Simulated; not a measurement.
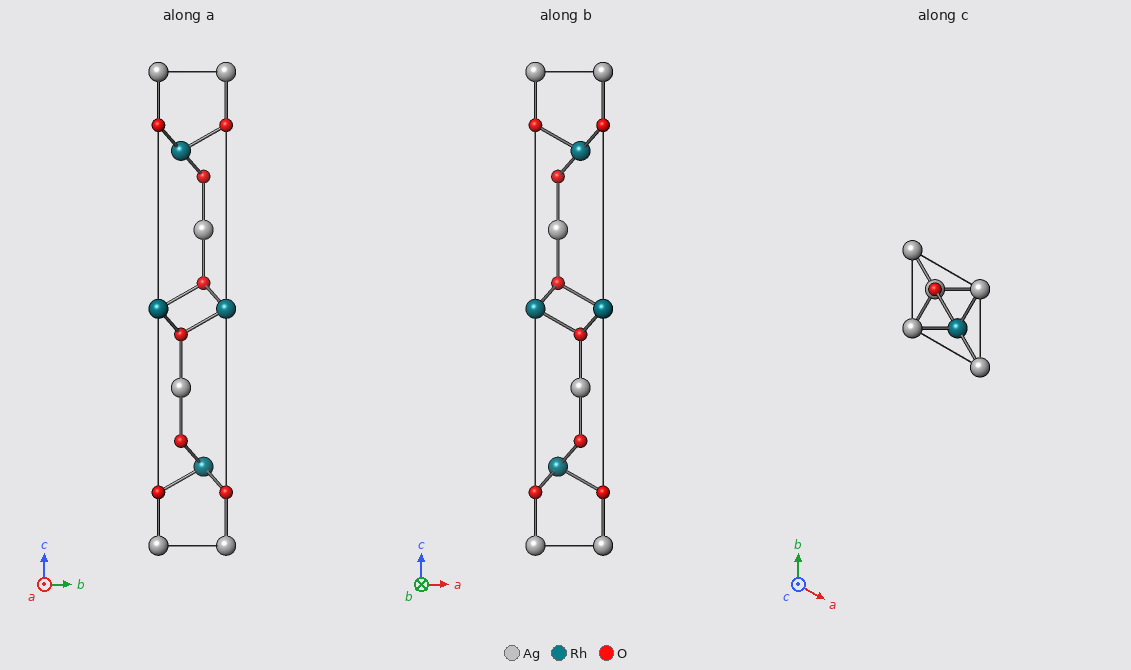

We look at a ball-and-stick model of the crystal along the a axis, along the b axis and along the c axis. The frame is the conventional unit cell; atoms at its boundary are shown with their periodic copies.

A stick is drawn for Ag–O up to 2.60 Å, O–Rh up to 2.53 Å (cut-off distances).

The composition is AgRhO₂.

### What is the name of this structure type?

Delafossite (3R) type.

### What is the coordination of Ag?

Two O in a linear arrangement. Some metal-metal contacts may not be counted.

### Describe the connectivity.

The bonds build a three-dimensional framework.

The initial geometry was a structure listed in the Materials Project. The final geometry of a relaxation with DFT, LDA, plane waves, PAW is shown.

Cost: the LDA relaxation behind this (4 atoms in its input) took 18 s on 2 threads of Arm Neoverse V1, with a peak memory of 0.39 GiB. The host was shared, and the program was a development build.
